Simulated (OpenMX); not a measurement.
# YSe: 7 runs along one coordinate

System: YSe (Fm-3m, 2 atoms in the cell).
Method: Kohn-Sham DFT of a periodic cell, PBE, OpenMX 2013 PBE set, no spin polarisation (OpenMX 3.8.5).

The 7 runs differ only in the geometry, by an even scaling of the cell at fixed fractional positions. The structure derives from an entry of the Crystallography Open Database.

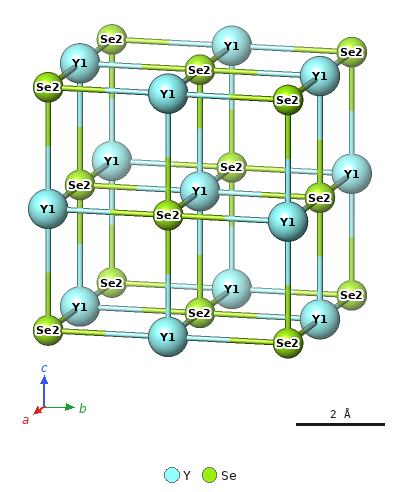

Figure 1. The structure of run 4 (ball-and-stick view of the cell 4 times as large as that of the calculation, set on its symmetry axes, seen slightly off an axis; atoms are numbered from 1 in the order of the input).

## Input of run 4
```
System.CurrrentDirectory             ./
System.Name                          YSe
DATA.PATH                            ./DFT_DATA13
level.of.stdout                      1
level.of.fileout                     0
Species.Number                       2
<Definition.of.Atomic.Species
  Y   Y8.0-s3p2d2            Y_PBE13
  Se  Se7.0-s3p2d2           Se_PBE13
Definition.of.Atomic.Species>

Atoms.Number                         2
Atoms.SpeciesAndCoordinates.Unit     FRAC
<Atoms.SpeciesAndCoordinates
    1  Y     0.5000000000    0.5000000000    0.5000000000   5.500  5.500
    2  Se    0.0000000000    0.0000000000    0.0000000000   3.000  3.000
Atoms.SpeciesAndCoordinates>

Atoms.UnitVectors.Unit               Ang
<Atoms.UnitVectors
     0.0000000000    2.8515000000    2.8515000000
     2.8515000000    0.0000000000    2.8515000000
     2.8515000000    2.8515000000    0.0000000000
Atoms.UnitVectors>

scf.XcType                           GGA-PBE
scf.SpinPolarization                 off
scf.ElectronicTemperature            580.226
scf.energycutoff                     400.0
scf.maxIter                          100
scf.EigenvalueSolver                 band
scf.Kgrid                            9 9 9
scf.Mixing.Type                      rmm-diisk
scf.Init.Mixing.Weight               0.05
scf.Min.Mixing.Weight                0.001
scf.Max.Mixing.Weight                0.3
scf.Mixing.History                   25
scf.Mixing.StartPulay                8
scf.criterion                        1.0e-8
scf.stress.tensor                    on
MD.Type                              nomd
```

Command:
```bash
openmx YSe.dat -nt 1 > YSe.std
```

Lattice vectors (Å) and fractional positions of run 4:
```
   0.000000    2.851500    2.851500
   2.851500    0.000000    2.851500
   2.851500    2.851500    0.000000
Y   0.500000  0.500000  0.500000
Se  0.000000  0.000000  0.000000
```

Run 6 has the same physical settings and fractional positions; its lattice vectors (Å) are:
```
   0.000000    2.889024    2.889024
   2.889024    0.000000    2.889024
   2.889024    2.889024    0.000000
```

## Results, with one run withheld

| run | volume per atom (Å³) | free energy per atom, from the lowest run given (meV) |
| --- | --- | --- |
| 1 | 21.795 | 74.41 |
| 2 | 22.258 | 47.35 |
| 3 | 22.722 | 26.99 |
| 4 | 23.186 | 12.66 |
| 5 | 23.649 | 3.66 |
| 6 | 24.113 | ? |
| 7 | 24.577 | 0.00 |

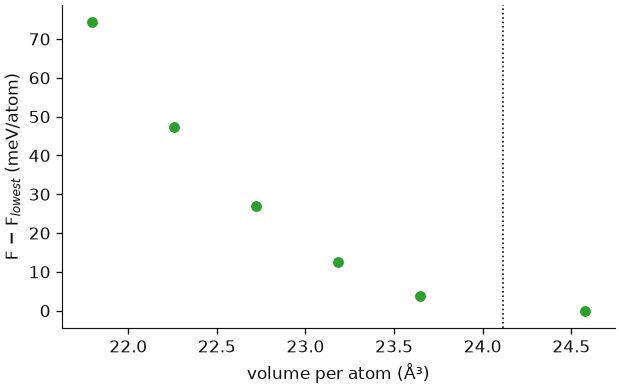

Figure 2. Free energy per atom of the runs given; the dotted line marks run 6.

What should run 6 give?

A cubic polynomial in V^(−2/3) (the Birch–Murnaghan form), fitted to the 6 runs given, misses them by at most 0.04 meV per atom. With x = V^(−2/3) − 0.12364 Å⁻², it reads F = 17.641 + 8273.1 x + 9.3857e+05 x² + 1.5296e+06 x³ (meV per atom). At run 6 it gives −0.36 meV per atom, and the run itself gives −0.38. The fit has its minimum at 24.304 Å³ per atom, where V d²F/dV² gives 76.4 GPa: the bulk modulus at this level, since symmetry fixes the shape and the positions.

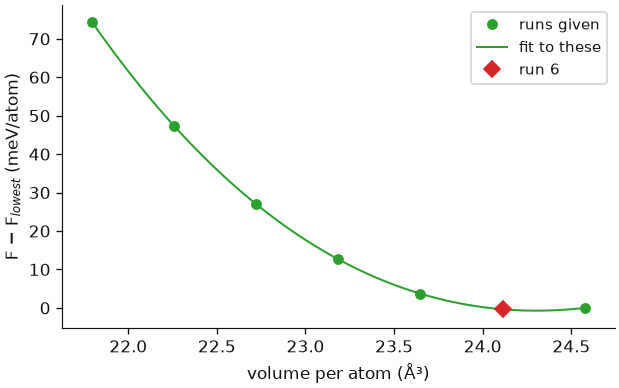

Figure 3. The fit and the withheld run.

## Some lines of the output (run 6)
```
[...]
  Cell_Volume =    325.446773330448 (Bohr^3)
        Total energy (Hartree) at MD = 1
   kloop=0
   kloop=1
   kloop=364
```

Notes: With a small basis of atomic orbitals these values can differ much from converged plane-wave results.

Cost: 7 timed runs behind this (PBE single point; inputs of 2 atoms) took 80 to 96 s of wall time each (median 85 s), on one thread of Arm Neoverse V1. The hosts were shared, so the times are rough.
